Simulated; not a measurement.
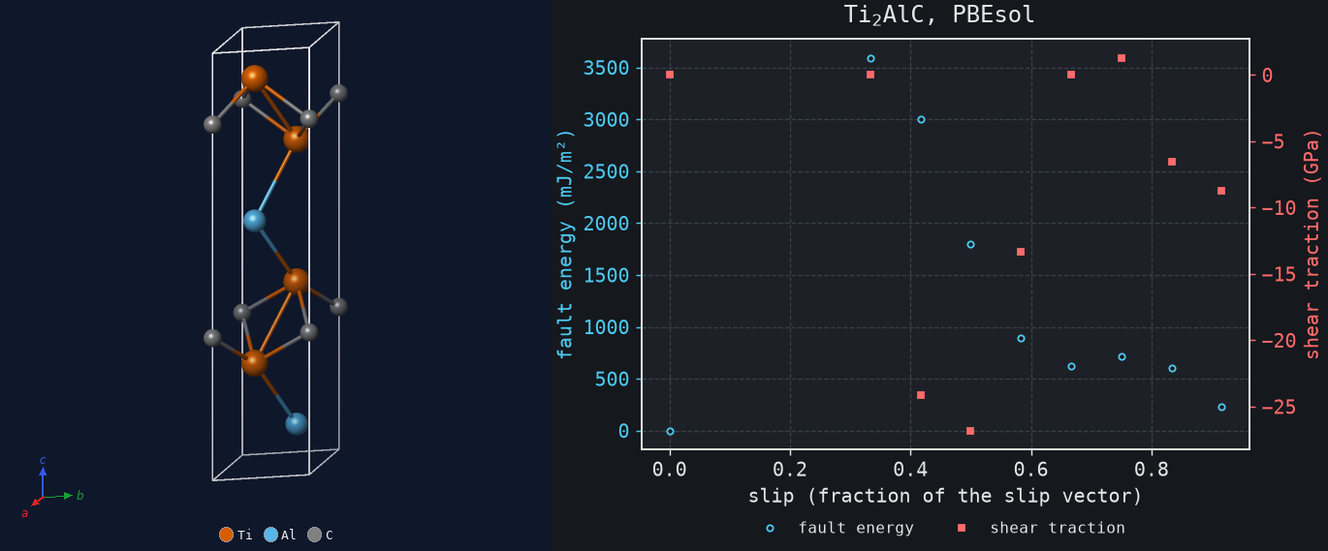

The plot gives the computed fault energy and shear traction against slip for Ti₂AlC, space group P6_3/mmc (No. 194). The cell is drawn beside the plot.

Structure:
```
CELL_PARAMETERS angstrom
-3.03791 0.00000 0.00000
1.51895 -2.63091 0.00000
0.00000 0.00000 13.63650
ATOMIC_POSITIONS crystal
Ti 0.66667 0.33333 0.91663
Ti 0.33333 0.66667 0.41663
Ti 0.33333 0.66667 0.75007
Ti 0.66667 0.33333 0.25007
Al 0.66667 0.33333 0.58335
Al 0.33333 0.66667 0.08335
C 0.00000 0.00000 0.83335
C 0.00000 0.00000 0.33335
```

Calculation: rigid slide of a crystal across a plane by tilting cell vector c, one fault a cell, unrelaxed, by plane-wave density functional theory with PAW datasets, free energies less that of the undisturbed cell; scalar-relativistic. Level: PBEsol, no spin polarisation.

wave cutoff 420 eV; k mesh 15×15×3; occupations Gaussian; smearing width 0.15 eV; k shift (0, 0, 0) (mesh steps); start relaxed; height of the cut 0 (fraction of cell vector c); slip vector (1, -1) (multiples of cell vectors a and b).

The points at slip 0.0833, 0.1667 and 0.2500 are left out of the plot. What values does the calculation give there?

| slip (fraction of the slip vector) | fault energy (mJ/m²) | shear traction (GPa) |
| --- | --- | --- |
| 0.0833 | 354.3 | 16.91 |
| 0.1667 | 1458.3 | 31.87 |
| 0.2500 | 2893.5 | 29.28 |

Run times: 12 of the runs behind this (PBEsol single point; inputs of 8 atoms) needed 7.8 to 44 s of wall time each (median 32 s), on 2 threads of Arm Neoverse V2. Launch command: `dft run input.yaml --threads 2 --pin off --max-ram 5120MiB --backend cpu --events-out ev --progress --plain --runs-dir out`. The hosts were shared with other jobs. The program was a development build.
